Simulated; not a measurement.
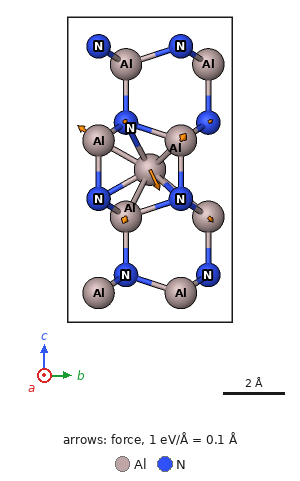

Starting geometry of a defect cell of composition Al17N16 with the computed forces as orange arrows. Style: ball-and-stick. Shown: the cell of the calculation (origin shifted), along the a axis.

Case: Al interstitial, charge +0, atoms relaxed.

Computed with an electronic-structure code, DFT PBE, scalar-relativistic, plane waves, PAW. Set-up: plane-wave cutoff 420 eV; k-point mesh 2 × 2 × 2; occupations gaussian; smearing width 0.02 eV; collinear spin; atoms relaxed in a fixed cell; force threshold 0.02 eV/Å; at most 60 steps.

Q: What follows when this structure is relaxed?

A: It isn't relaxed: the largest force vector, on an Al atom, is 8.71 eV/Å. The final displacements follow the starting forces only in part (cosine between the two patterns 0.60). Over 14 accepted moves (16 points after the start) the energy falls by 4.460 eV per cell of the calculation. The largest force component goes from 7.1 to 0.0095 eV/Å. The line search rejected the trial steps at points 4, 13 of the run, counted from 0. The atom that moves furthest is an Al atom (0.43 Å along [1 1 −3]). By element the largest moves are Al 0.43 Å, N 0.21 Å. The cell doesn't change. Near-neighbour distances that change, for instance: Al–N 2.316 → 2.855 Å, Al–N 2.367 → 2.890 Å, Al–N 1.915 → 2.347 Å, Al–Al 1.946 → 2.371 Å. Bond angles that change, for instance: N–Al–Al 170.1° → 146.7°, N–Al–Al 168.7° → 146.4°, N–Al–Al 171.2° → 149.3°. The program noted that the starting moments weren't kept. The run may lie on a higher electronic state than the lowest, so the end point isn't shown to be the ground-state structure.

Limits of the set-up: the k-point mesh may be coarse for a cell with partly filled bands; the periodic images lie only 6.3 Å apart, so the values are limited by the cell's size.

Time and hardware: a run of the PBE relaxation behind this (33 atoms in its input) took 2.3 min of wall time on 4 threads of Intel Xeon Platinum 8375C (Ice Lake), with a peak memory of 1.4 GiB. Command: `dft run input.yaml --threads 4 --pin off --max-ram 8192MiB --backend cpu --events-out ev --progress --plain --runs-dir out`. The host was shared, and the program was a development build.
